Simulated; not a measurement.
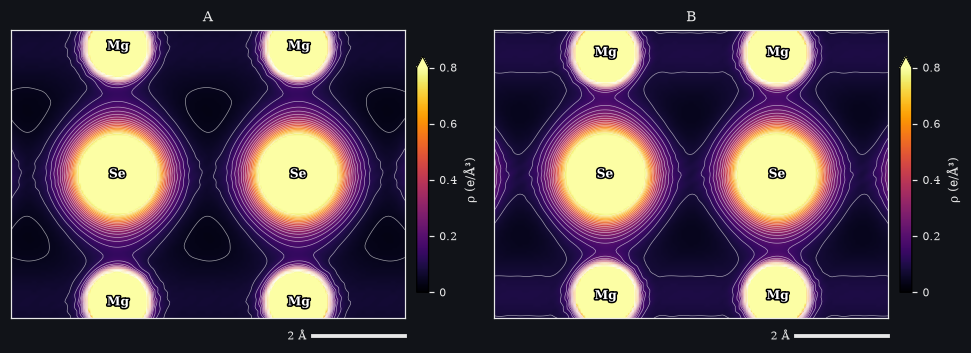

MgSe. The valence electron density of two cells that differ in size, on the (011̄) plane of each (indices in the axes of the calculation cell), at one length scale and on one colour scale; one has 18.8 and the other 21.8 Å³ an atom.

Space group Fm-3m.

Computed with an electronic-structure code, DFT PBE, scalar-relativistic, plane waves, PAW.

Core electrons are frozen (PAW), and the valence fields are smoothed inside the atomic spheres.

The larger cell:

```
Mg Se
1.0
     0.00000    2.79364    2.79364
     2.79364    0.00000    2.79364
     2.79364    2.79364    0.00000
Mg Se
1 1
Direct
  0.00000 0.00000 0.00000
  0.50000 0.50000 0.50000
```

The smaller cell: a = 3.758 Å, b = 3.758 Å, c = 3.758 Å, α = 60.00°, β = 60.00°, γ = 60.00°.

### Which is the denser cell? Describe the effect of the change.

Panel B is the smaller cell, by 14 % in volume. From the larger cell to the smaller, the shortest Mg–Se contact goes from 2.79 to 2.66 Å, and the density at its midpoint from 0.23 to 0.28 e/Å³; the pressure goes from −2.4 to 8 GPa; the Kohn–Sham gap goes from 1.7 eV to 1.9 eV.

Timing: of two timed runs behind this (PBE single point; inputs of 2 atoms), the shorter needed 1.7 s of wall time and the longer 1.8 s, on one thread of Arm Neoverse V1. The hosts were shared with other jobs. The program was a development build.
